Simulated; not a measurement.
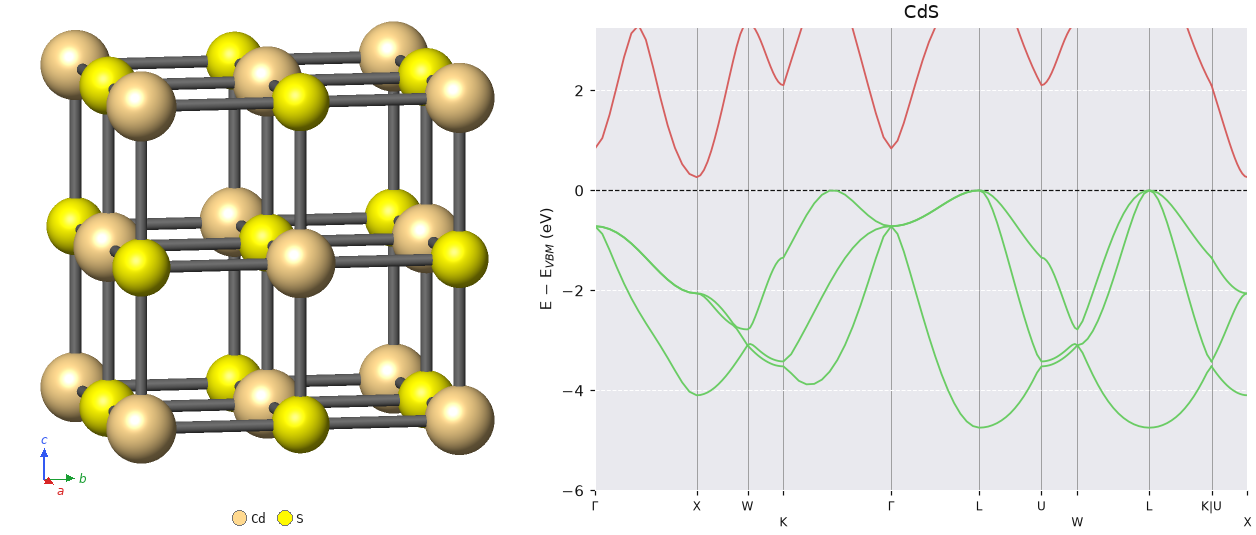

Band structure, beside the structure. Energies are counted from the top of the valence band.

System: rocksalt CdS, space group Fm-3m, 2 atoms in the primitive cell.

```cif
data_structure
_symmetry_space_group_name_H-M 'Fm-3m'
_symmetry_Int_Tables_number 225
_cell_length_a 5.5065
_cell_length_b 5.5065
_cell_length_c 5.5065
_cell_angle_alpha 90.000
_cell_angle_beta 90.000
_cell_angle_gamma 90.000
_cell_volume 166.96
loop_
_atom_site_label
_atom_site_type_symbol
_atom_site_symmetry_multiplicity
_atom_site_Wyckoff_symbol
_atom_site_fract_x
_atom_site_fract_y
_atom_site_fract_z
_atom_site_occupancy
Cd1 Cd 4 a 0.00000 0.00000 0.00000 1
S1 S 4 b 0.50000 0.00000 0.00000 1
```

PBE, built-in PAW, no spin polarisation, no spin-orbit coupling, 8×8×8 k mesh, 420 eV cutoff.

**Read off the fundamental gap and say whether it is direct.**

A semiconductor. The gap along this path is 0.26 eV and indirect, from the valence-band top at L to the conduction-band bottom at X; the smallest direct gap is 1.56 eV, at Γ.

**What are the direct gaps at X, Γ and U?**

The direct gaps are 2.32 eV at X, 1.56 eV at Γ and 3.45 eV at U.

**How many bands meet at the valence-band top?**

Two bands meet at the valence-band top at L: it is doubly degenerate (spin aside).

LDA, GGA and most meta-GGA functionals understate gaps. The usual form of CdS is wurtzite or zincblende.

Cost: the PBE band structure behind this (2 atoms in its input) took 1.2 s (wall time) on 2 threads of Intel Xeon Platinum 8488C (Sapphire Rapids), with a peak memory of 0.39 GiB. The command was `dft run input.yaml --threads 2 --pin off --max-ram 5632MiB --backend cpu --events-out ev --progress --plain --runs-dir out`. The host was shared with other jobs. The program was a development build.
